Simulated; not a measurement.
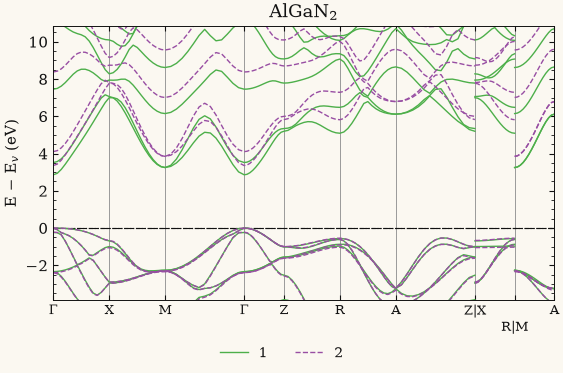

Band structures of AlGaN2, space group P-4m2, 4 atoms in the cell (a = 3.141 Å, c = 4.424 Å (tetragonal axes)), by two methods on the same cell. Each is counted from its own valence-band top.

> Which curve is which? The methods: r2SCAN, LDA.

1 is LDA; 2 is r2SCAN. LDA gives a gap of 2.86 eV along the path and r2SCAN gives a gap of 3.35 eV along the path.

Settings. LDA: built-in PAW, no spin polarisation, no spin-orbit coupling, 9×9×6 k mesh, 420 eV cutoff, Fermi-Dirac smearing of 0.05 eV. r2SCAN: built-in PAW, no spin polarisation, no spin-orbit coupling, 9×9×6 k mesh, 500 eV cutoff, Fermi-Dirac smearing of 0.05 eV.

The cell is at −0 GPa in r2SCAN and −5 GPa in LDA. The PAW data sets were made with another functional. LDA, GGA and most meta-GGA functionals understate gaps. The cell comes from a database of computed structures, and whether it is the stable form of this composition wasn't checked.

Wall times with 4 atoms in the input: LDA band structure, 9.8 s; r2SCAN band structure, 16 s. They ran on 2 threads of Arm Neoverse V1. The times give a sense of scale, and aren't a controlled comparison. The hosts were shared, so the times are rough. The program was a development build.
